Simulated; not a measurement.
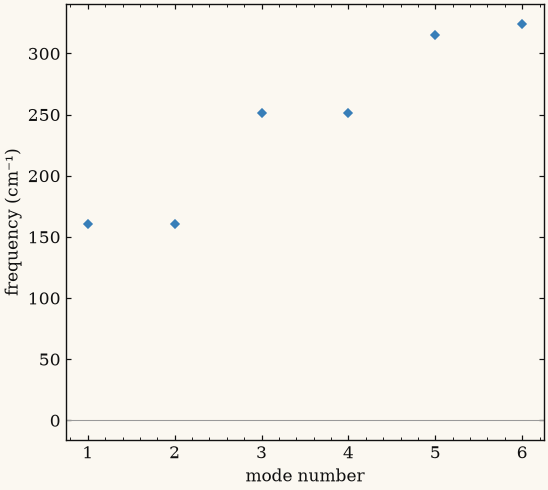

The plot gives the computed zone-centre optical phonon frequencies (the three acoustic modes are left out).

Calculation: harmonic phonon frequencies at the zone centre with atoms at rest in the given cell, without the long-range term of polar modes, the three translations left out, imaginary frequencies are negative; plane waves with PAW datasets, Γ-centred k mesh. Level: PBEsol, no spin polarisation.

Question: For which of these solids was it computed?
A. TaSi₂, P6_422 (No. 181), 14.3 Å³/atom
B. ZrS₂, P-3m1 (No. 164), 21.9 Å³/atom
C. AlGa₃N₄, P-43m (No. 215), 11.1 Å³/atom

Answer: B, ZrS₂: modes from 160.9 to 324.4 cm⁻¹. The others give: AlGa₃N₄, modes from 188.5 to 691.6 cm⁻¹; TaSi₂, modes from 106.4 to 409.5 cm⁻¹.

For AlGa₃N₄, limits of the calculation: response not fully shown to be converged on the k mesh.

For TaSi₂, limits of the calculation: metal sensitive to the k mesh.

For ZrS₂, limits of the calculation: a crossing between the sampled k points may be missed.

Run times: 3 timed runs behind this (PBEsol phonon) took 1.8 to 8.9 min of wall time each, on 1 to 4 threads of various AMD EPYC and Intel Xeon processors. The hosts were shared, and the program was a development build.
